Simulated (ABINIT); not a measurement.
Run report: TiO2, band-structure run (part 2 of 4)

Continued. System: TiO2 (9 atoms in the cell). Method: Kohn-Sham DFT of a periodic cell, r2SCAN, JTH PAW PBE v2.0, no spin polarisation (ABINIT 10.8.3); cutoff 761.92 eV, 5×4×2 k-mesh, fermi-dirac of 0.05 eV. The structure derives from a Materials Project entry.

Geometry of the input (Å; fractional positions):
```
2.9683  0.0000  0.0000
0.0002  4.7076  0.0000
1.4836  0.2424  7.0835
Ti 0.0034  0.0004  0.0007
Ti 0.3446  0.4803  0.3170
Ti 0.6617  0.5205  0.6845
O  0.4400  0.1854  0.1285
O  0.7779  0.2977  0.4519
O  0.1012  0.3090  0.8062
O  0.9065  0.6918  0.1952
O  0.2294  0.7030  0.5495
O  0.5680  0.8153  0.8728
```

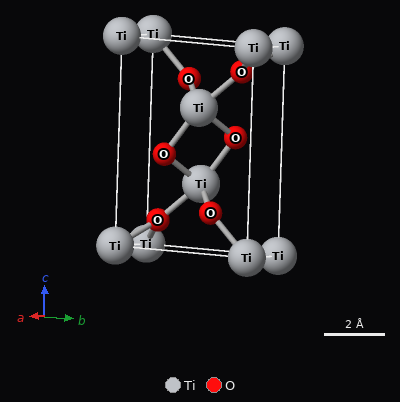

Fig. 1: The input geometry (ball-and-stick view of the cell of the calculation, seen at an oblique angle). An atom can appear more than once, as a periodic image.

Log, continued
```
--- !ResultsGS
iteration_state: {dtset: 1, }
comment   : Summary of ground state results
lattice_vectors:
- [  5.6092071,   0.0000000,   0.0000000, ]
- [  0.0003932,   8.8960875,   0.0000000, ]
- [  2.8035403,   0.4579817,  13.3858085, ]
lattice_lengths: [   5.60921,    8.89609,   13.68391, ]
lattice_angles: [ 88.082,  78.178,  89.997, ] # degrees, (23, 13, 12)
lattice_volume:   6.6795180E+02
convergence: {deltae:  1.662E-10, res2:  5.693E-08, residm:  2.228E-04, diffor: null, }
etotal    :  -2.61404659E+02
entropy   :   0.00000000E+00
fermie    :   1.75315040E-01
cartesian_stress_tensor: # hartree/bohr^3
- [  1.23822099E-06,   5.96310986E-07,  -4.00246335E-07, ]
- [  5.96310986E-07,  -1.32753605E-05,   3.43662355E-06, ]
- [ -4.00246335E-07,   3.43662355E-06,  -1.97381778E-06, ]
pressure_GPa:   1.3741E-01
xred      :
- [  3.3719E-03,   3.8881E-04,   7.0319E-04, Ti]
- [  3.4464E-01,   4.8026E-01,   3.1696E-01, Ti]
- [  6.6171E-01,   5.2047E-01,   6.8450E-01, Ti]
- [  4.4004E-01,   1.8544E-01,   1.2854E-01,  O]
- [  7.7793E-01,   2.9773E-01,   4.5188E-01,  O]
- [  1.0124E-01,   3.0895E-01,   8.0624E-01,  O]
- [  9.0650E-01,   6.9184E-01,   1.9517E-01,  O]
- [  2.2941E-01,   7.0301E-01,   5.4951E-01,  O]
- [  5.6803E-01,   8.1530E-01,   8.7283E-01,  O]
cartesian_forces: # hartree/bohr
- [  2.08345952E-04,  -1.38210776E-04,  -1.53581444E-04, ]
- [  5.43592622E-04,  -2.80561827E-04,   7.30991933E-04, ]
- [ -5.68859279E-04,   3.11440784E-04,  -6.44164450E-04, ]
- [ -4.58572901E-05,  -4.08726631E-04,  -3.29795375E-04, ]
- [  2.02442752E-04,   2.29022968E-03,  -2.31158111E-04, ]
- [ -5.70965363E-05,   1.10164468E-04,  -4.13358829E-04, ]
- [ -3.04810965E-05,  -8.12218649E-05,   3.61920889E-04, ]
- [ -9.08222870E-05,  -2.29052224E-03,   3.47313485E-04, ]
- [ -1.61264836E-04,   4.87408404E-04,   3.31831902E-04, ]
force_length_stats: {min:   2.93423779E-04, max:   2.31848387E-03, mean:   9.70240031E-04, }
...

 Integrated electronic density in atomic spheres:
 ------------------------------------------------
 Atom  Sphere_radius  Integrated_density
    1        2.30803         10.26667486
    2        2.30803         10.30202018
    3        2.30803         10.30235682
    4        1.41465          4.61857863
    5        1.41465          4.60982467
    6        1.41465          4.60640091
    7        1.41465          4.60652162
    8        1.41465          4.60020921
    9        1.41465          4.61719207

================================================================================

 ----iterations are completed or convergence reached----

 Mean square residual over all n,k,spin=   89.874E-08; max=  22.280E-05
 reduced coordinates (array xred) for    9 atoms
       0.003371870000      0.000388810000      0.000703190000
       0.344640210000      0.480259650000      0.316959870000
       0.661708140000      0.520474360000      0.684496360000
       0.440038160000      0.185437690000      0.128538800000
       0.777926340000      0.297728750000      0.451878070000
       0.101236240000      0.308953420000      0.806243220000
       0.906497210000      0.691836990000      0.195171570000
       0.229407150000      0.703007280000      0.549514730000
       0.568025670000      0.815300060000      0.872827180000
 rms dE/dt=  6.7773E-03; max dE/dt=  2.0663E-02; dE/dt below (all hartree)
    1      -0.001228219427      0.001515657034      0.001371232404
    2      -0.003108687418      0.002781892611     -0.011344180774
    3       0.003131285640     -0.002484176955      0.009911076563
    4       0.000197659190      0.003922289703      0.004566558664
    5      -0.001195107157     -0.020087959339      0.001314027456
    6       0.000260702449     -0.000693806482      0.005478990122
    7       0.000111410936      0.001008772612     -0.004885721732
    8       0.000449877168      0.020662925692     -0.003509201794
    9       0.000845004011     -0.004049760568     -0.004376721069

 cartesian coordinates (angstrom) at end:
    1      0.01105191439492     0.00200078511195     0.00498102160787
    2      1.49331528384363     2.33768989266389     2.24517407997575
    3      2.97973111743937     2.61607867367343     4.84860586707632
    4      1.49688451363589     0.90411954462271     0.91050006434943
    5      2.97954570211514     1.51110408826093     3.20086239962638
    6      1.49667817745951     1.64982704138845     5.71099546355879
    7      2.98041809965460     3.30419699084221     1.38249094471225
    8      1.49633075290033     3.44265861496195     3.89246824325386
    9      2.98111999472752     4.04964475576394     6.18264060000506

 cartesian forces (hartree/bohr) at end:
    1      0.00020834595158    -0.00013821077555    -0.00015358144409
    2      0.00054359262208    -0.00028056182668     0.00073099193262
    3     -0.00056885927949     0.00031144078383    -0.00064416445037
    4     -0.00004585729008    -0.00040872663081    -0.00032979537507
    5      0.00020244275168     0.00229022967874    -0.00023115811088
    6     -0.00005709653627     0.00011016446820    -0.00041335882901
    7     -0.00003048109651    -0.00008122186489     0.00036192088932
    8     -0.00009082228700    -0.00229052223657     0.00034731348546
    9     -0.00016126483599     0.00048740840374     0.00033183190202
 frms,max,avg= 7.0767017E-04 2.2905222E-03   1.062E-05 -3.217E-05  1.111E-05 h/b

 cartesian forces (eV/Angstrom) at end:
    1      0.01071357958792    -0.00710708383132    -0.00789747538637
    2      0.02795265651098    -0.01442706919282     0.03758911650915
    3     -0.02925192027412     0.01601492901187    -0.03312426785508
    4     -0.00235807666659    -0.02101756840312    -0.01695876004194
    5      0.01041002484405     0.11776834515649    -0.01188662798334
    6     -0.00293602194287     0.00566488472109    -0.02125576561189
    7     -0.00156740100261    -0.00417659622001     0.01861072040442
    8     -0.00467026977342    -0.11778338908476     0.01785957749677
    9     -0.00829257128334     0.02506354784258     0.01706348246828
 frms,max,avg= 3.6389863E-02 1.1778339E-01   5.460E-04 -1.654E-03  5.714E-04 e/A
 length scales=  1.000000000000  1.000000000000  1.000000000000 bohr
              =  0.529177210544  0.529177210544  0.529177210544 angstroms
 Fermi (or HOMO) energy (eV) =   4.77057   Average Vxc (eV)= -11.29432
 Eigenvalues (   eV  ) for nkpt=  22  k points:
 kpt#   1, nband= 44, wtk=  0.02500, kpt=  0.0000  0.0000  0.0000 (reduced coord)
 -55.49098  -55.34000  -55.30673  -30.71711  -30.70192  -30.64228  -30.51850  -30.50646
 -30.46556  -30.38917  -30.36242  -30.30927  -15.43060  -14.47876  -14.38307  -13.89385
 -13.85277  -13.51706   -1.59383   -1.38022   -0.99876   -0.86758   -0.33532   -0.20952
   0.14371    0.16951    0.26855    0.81392    1.38884    1.79837    1.83432    2.54673
   3.00163    3.10289    3.21155    3.42331    6.09713    6.51078    6.65918    6.77895
   6.97332    7.01249    7.25837    7.55613
 prteigrs : prtvol=0 or 1, do not print more k-points.

--- !EnergyTerms
iteration_state     : {dtset: 1, }
comment             : Components of total free energy in Hartree
kinetic             :  6.88044079664697E+01
hartree             :  7.18577472041785E+01
xc                  : -2.71754772997725E+01
Ewald energy        : -1.86306131095306E+02
psp_core            :  1.12144858644527E+01
local_psp           : -2.16975865711165E+02
PAW spherical_terms :  1.71761739552338E+01
internal            : -2.61404659115908E+02
'-kT*entropy'       : -1.72080600792061E-14
total_energy        : -2.61404659115908E+02
total_energy_eV     : -7.11318314570198E+03
...

--- !EnergyTermsDC
iteration_state     : {dtset: 1, }
comment             : '"Double-counting" decomposition of free energy'
band_energy         : -3.76078366824984E+01
Ewald energy        : -1.86306131095306E+02
psp_core            :  1.12144858644527E+01
xc_dc               : -6.36312870993290E+01
PAW spherical_terms :  1.49261099966326E+01
internal            : -2.61404659016048E+02
'-kT*entropy'       : -1.72080600792061E-14
total_energy_dc     : -2.61404659016048E+02
total_energy_dc_eV  : -7.11318314298464E+03
...

--- !EnergyTermsWithPAWCore
iteration_state     : {dtset: 1, }
comment             : 'Components of total free energy, including PAW core contributions'
Total energy        : -3.01436492607183E+03
Total energy DC     : -3.01436492597197E+03
Total energy (eV)   : -8.20250482896786E+04
Total energy DC (eV): -8.20250482869613E+04
...

 Cartesian components of stress tensor (hartree/bohr^3)
  sigma(1 1)=  1.23822099E-06  sigma(3 2)=  3.43662355E-06
  sigma(2 2)= -1.32753605E-05  sigma(3 1)= -4.00246335E-07
  sigma(3 3)= -1.97381778E-06  sigma(2 1)=  5.96310986E-07

-Cartesian components of stress tensor (GPa)         [Pressure=  1.3741E-01 GPa]
- sigma(1 1)=  3.64297191E-02  sigma(3 2)=  1.01108956E-01
- sigma(2 2)= -3.90574590E-01  sigma(3 1)= -1.17756537E-02
- sigma(3 3)= -5.80717241E-02  sigma(2 1)=  1.75440749E-02

================================================================================
== DATASET  2 ==================================================================

--- !DatasetInfo
iteration_state: {dtset: 2, }
dimensions: {natom: 9, nkpt: 16, mband: 50, nsppol: 1, nspinor: 1, nspden: 1, mpw: 4761, }
cutoff_energies: {ecut:  28.0, pawecutdg:  50.0, }
electrons: {nelect:   7.20000000E+01, charge:   0.00000000E+00, occopt:   3.00000000E+00, tsmear:   1.83747000E-03, }
meta: {optdriver: 0, ionmov: 0, optcell: 0, iscf: -2, paral_kgb: 0, }
...

 mkfilename : getden/=0, take file _DEN from output of DATASET   1.

 mkfilename : getkden/=0, take file _KDEN from output of DATASET   1.

 Real(R)+Recip(G) space primitive vectors, cartesian coordinates (Bohr,Bohr^-1):
 R(1)=  5.6092071  0.0000000  0.0000000  G(1)=  0.1782783 -0.0000079 -0.0373386
 R(2)=  0.0003932  8.8960875  0.0000000  G(2)=  0.0000000  0.1124090 -0.0038460
 R(3)=  2.8035403  0.4579817 13.3858085  G(3)=  0.0000000  0.0000000  0.0747060
 Unit cell volume ucvol=  6.6795180E+02 bohr^3
 Angles (23,13,12)=  8.80815119E+01  7.81776097E+01  8.99974674E+01 degrees

 Coarse grid specifications (used for wave-functions):

 getcut: wavevector=  0.0000  0.0000  0.0000  ngfft=  30  45  72
         ecut(hartree)=     28.000   => boxcut(ratio)=   2.07641

 Fine grid specifications (used for densities):

 getcut: wavevector=  0.0000  0.0000  0.0000  ngfft=  36  60  90
         ecut(hartree)=     50.000   => boxcut(ratio)=   2.01628
--------------------------------------------------------------------------------

================================================================================
 Non-SCF case, kpt    1 (  0.00000  0.00000  0.50000), residuals and eigenvalues=
  5.80E-12  3.26E-12  7.46E-12  9.33E-12  9.03E-12  7.81E-12  4.39E-12  1.36E-12
  7.72E-12  8.48E-12  1.06E-12  5.27E-12  8.15E-12  2.26E-12  7.72E-12  6.42E-12
  1.32E-12  1.14E-12  3.85E-12  6.21E-12  9.98E-13  3.42E-12  7.08E-12  3.57E-12
  3.55E-12  9.10E-12  6.49E-12  4.24E-12  9.15E-13  7.96E-12  9.92E-12  7.84E-12
  5.64E-12  6.21E-12  1.04E-12  7.77E-12  6.43E-12  3.37E-12  2.30E-12  3.27E-12
  4.20E-12  7.19E-12  3.05E-12  2.58E-12  5.75E-12  1.02E-12  1.75E-05  1.50E-06
  1.46E-06  8.57E-05
 -2.0392E+00 -2.0337E+00 -2.0325E+00 -1.1299E+00 -1.1277E+00 -1.1247E+00
 -1.1221E+00 -1.1215E+00 -1.1189E+00 -1.1173E+00 -1.1158E+00 -1.1139E+00
 -5.5515E-01 -5.5286E-01 -5.2780E-01 -5.0732E-01 -5.0070E-01 -4.9991E-01
 -7.0329E-02 -4.9420E-02 -3.6613E-02 -2.3647E-02 -1.5967E-02 -1.1711E-02
 -8.2499E-03  3.7605E-03  3.8914E-02  5.4684E-02  6.2621E-02  6.3887E-02
  6.7444E-02  8.3976E-02  9.4475E-02  9.7324E-02  1.1684E-01  1.2257E-01
  2.2895E-01  2.3884E-01  2.4518E-01  2.5015E-01  2.5180E-01  2.5769E-01
  2.5831E-01  2.9346E-01  3.0728E-01  3.2375E-01  3.7962E-01  3.8283E-01
  3.8366E-01  3.9109E-01
 Non-SCF case, kpt    2 (  0.00000  0.00000  0.41667), residuals and eigenvalues=
  4.34E-12  4.65E-12  3.93E-12  1.00E-12  9.53E-12  1.18E-12  1.33E-12  8.10E-12
  6.68E-12  4.48E-12  5.81E-12  1.10E-12  5.69E-12  1.80E-12  1.30E-12  8.01E-12
  4.53E-12  4.90E-12  3.34E-12  8.16E-13  7.60E-13  1.09E-12  1.34E-12  2.19E-12
  9.75E-13  1.60E-12  7.06E-12  9.82E-12  7.43E-12  4.33E-12  1.15E-12  1.43E-12
  4.06E-12  2.29E-12  5.59E-12  7.45E-12  2.77E-12  4.81E-12  3.02E-12  8.86E-12
  5.20E-12  7.25E-12  2.89E-12  3.11E-12  3.03E-12  6.70E-12  3.00E-07  4.81E-08
  1.11E-06  2.65E-06
 -2.0392E+00 -2.0337E+00 -2.0325E+00 -1.1299E+00 -1.1277E+00 -1.1248E+00
 -1.1220E+00 -1.1215E+00 -1.1189E+00 -1.1173E+00 -1.1158E+00 -1.1139E+00
 -5.5790E-01 -5.4972E-01 -5.2775E-01 -5.0765E-01 -5.0126E-01 -4.9948E-01
 -6.9586E-02 -4.9583E-02 -3.7595E-02 -2.3094E-02 -1.4786E-02 -1.1755E-02
 -8.2122E-03  3.8638E-03  3.7295E-02  5.0835E-02  5.8266E-02  6.3895E-02
  7.5712E-02  8.2055E-02  9.6479E-02  9.8479E-02  1.1443E-01  1.2442E-01
  2.2881E-01  2.3921E-01  2.4499E-01  2.5024E-01  2.5233E-01  2.5424E-01
  2.6144E-01  2.9230E-01  3.0784E-01  3.2400E-01  3.7912E-01  3.8106E-01
  3.8442E-01  3.9079E-01
 Non-SCF case, kpt    3 (  0.00000  0.00000  0.33333), residuals and eigenvalues=
  8.57E-12  4.52E-12  3.69E-12  5.77E-12  6.71E-12  6.27E-12  7.60E-12  5.44E-12
  7.67E-12  3.86E-12  9.74E-12  4.80E-12  2.63E-12  1.62E-12  1.11E-12  5.11E-12
  4.16E-12  3.66E-12  7.11E-12  7.40E-12  1.03E-12  1.11E-12  1.37E-12  1.89E-12
  3.26E-12  3.27E-12  5.15E-12  9.81E-12  4.86E-12  1.05E-12  3.38E-12  3.22E-12
  4.06E-12  6.51E-12  3.51E-12  9.12E-12  3.60E-12  1.45E-12  9.19E-12  6.32E-12
  1.50E-12  4.36E-12  4.83E-12  5.37E-12  2.25E-12  2.08E-12  2.72E-08  3.28E-08
  1.39E-07  2.91E-08
 -2.0392E+00 -2.0337E+00 -2.0325E+00 -1.1297E+00 -1.1278E+00 -1.1251E+00
 -1.1219E+00 -1.1215E+00 -1.1190E+00 -1.1172E+00 -1.1158E+00 -1.1139E+00
 -5.6104E-01 -5.4544E-01 -5.2763E-01 -5.0847E-01 -5.0252E-01 -4.9874E-01
 -6.7477E-02 -4.9985E-02 -3.9588E-02 -2.2401E-02 -1.1875E-02 -1.1459E-02
 -8.1117E-03  4.1449E-03  3.2123E-02  4.3858E-02  5.6048E-02  6.3949E-02
  7.8392E-02  8.5745E-02  1.0033E-01  1.0140E-01  1.1079E-01  1.2680E-01
  2.2823E-01  2.4044E-01  2.4474E-01  2.4884E-01  2.5235E-01  2.5360E-01
  2.6407E-01  2.8940E-01  3.0894E-01  3.2486E-01  3.7664E-01  3.7850E-01
  3.8577E-01  3.9029E-01
 Non-SCF case, kpt    4 (  0.00000  0.00000  0.25000), residuals and eigenvalues=
  5.79E-12  5.30E-12  3.61E-12  1.22E-12  1.44E-12  1.63E-12  8.31E-12  6.65E-12
  6.90E-12  9.83E-12  1.62E-12  6.33E-12  3.59E-12  8.18E-12  1.98E-12  8.64E-13
  6.55E-12  4.03E-12  4.47E-12  4.73E-12  1.94E-12  7.43E-13  9.09E-12  5.13E-12
  3.36E-12  7.75E-12  5.49E-12  2.65E-12  8.34E-12  2.15E-12  2.72E-12  5.80E-12
  6.75E-12  1.54E-12  2.94E-12  2.39E-12  4.28E-12  7.52E-12  7.02E-12  6.46E-12
  5.62E-12  8.43E-12  1.10E-12  3.11E-12  7.36E-12  5.06E-12  2.53E-08  1.30E-07
  5.94E-07  1.40E-06
 -2.0392E+00 -2.0337E+00 -2.0325E+00 -1.1295E+00 -1.1279E+00 -1.1254E+00
 -1.1216E+00 -1.1215E+00 -1.1192E+00 -1.1170E+00 -1.1158E+00 -1.1139E+00
 -5.6361E-01 -5.4110E-01 -5.2752E-01 -5.0944E-01 -5.0429E-01 -4.9796E-01
 -6.4423E-02 -5.0415E-02 -4.1223E-02 -2.2717E-02 -1.2030E-02 -7.9716E-03
 -6.7843E-03  4.5282E-03  2.4643E-02  3.8596E-02  5.4160E-02  6.4127E-02
```

The r2SCAN band structure behind this (9 atoms in its input) took 7.2 min of wall time on 4 MPI ranks of Arm Neoverse V1. Launch command: `mpirun --bind-to none -np 4 abinit run.abi > log 2>&1`. The host was shared, so the time is rough.
